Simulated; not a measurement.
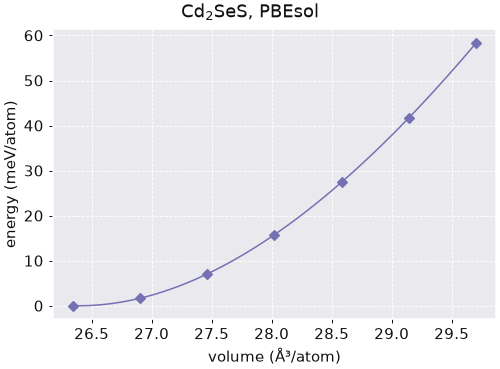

The plot gives the computed energy against volume for Cd₂SeS, space group P3m1 (No. 156).

Starting cell:
```
CELL_PARAMETERS angstrom
4.29765 0.00000 0.00000
-2.14883 3.72188 0.00000
0.00000 0.00000 7.00787
ATOMIC_POSITIONS crystal
Cd 0.33333 0.66667 0.00964
Cd 0.00000 0.00000 0.49023
Se 0.33333 0.66667 0.62575
S 0.00000 0.00000 0.12238
```

Method: all-electron LAPW DFT, no spin polarisation; energies at scaled volumes of the given cell, shape and fractions fixed, counted from the fit's minimum, third-order Birch-Murnaghan fit. Level: PBEsol.

```tsv
setting	value
k mesh	7×7×4
occupations	Fermi–Dirac
smearing width	0.05 eV
potentials	all electron LAPW, scalar relativistic
program settings	basis error eV/atom 0.002
```

This calculation gives: equilibrium volume 26.39 Å³/atom and bulk modulus 56.2 GPa.

Now the level changes from PBEsol to r2SCAN. What happens?

The equilibrium volume rises from 26.39 to 27.09 Å³/atom (+2.7 %) and the bulk modulus hardly changes (56.2 and 55.6 GPa).

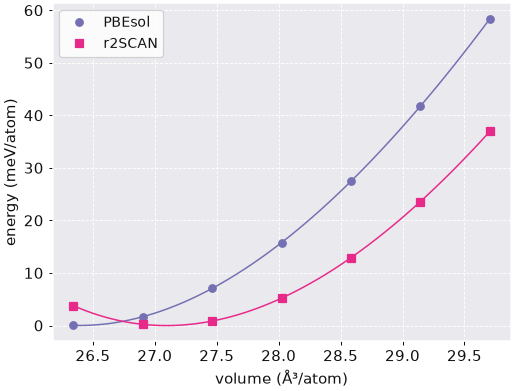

The two results together.

For PBEsol, limits of the calculation: the fit and the printed pressures don't fully agree, or the minimum lies near the end of the range; shape and atomic fractions are frozen while scaling, which makes layered, chain and framework solids too stiff.

For r2SCAN, limits of the calculation: shape and atomic fractions are frozen while scaling, which makes layered, chain and framework solids too stiff.

V0 and the bulk modulus come from third-order Birch–Murnaghan fits.

Wall times with 4 atoms in the input: PBEsol equation of state, 6.1 min; r2SCAN equation of state, 6.7 min. They ran on 2 threads of Intel Xeon at 2.5 GHz (Skylake/Cascade Lake). The times give a sense of scale, and aren't a controlled comparison. The hosts were shared, and the program was a development build.
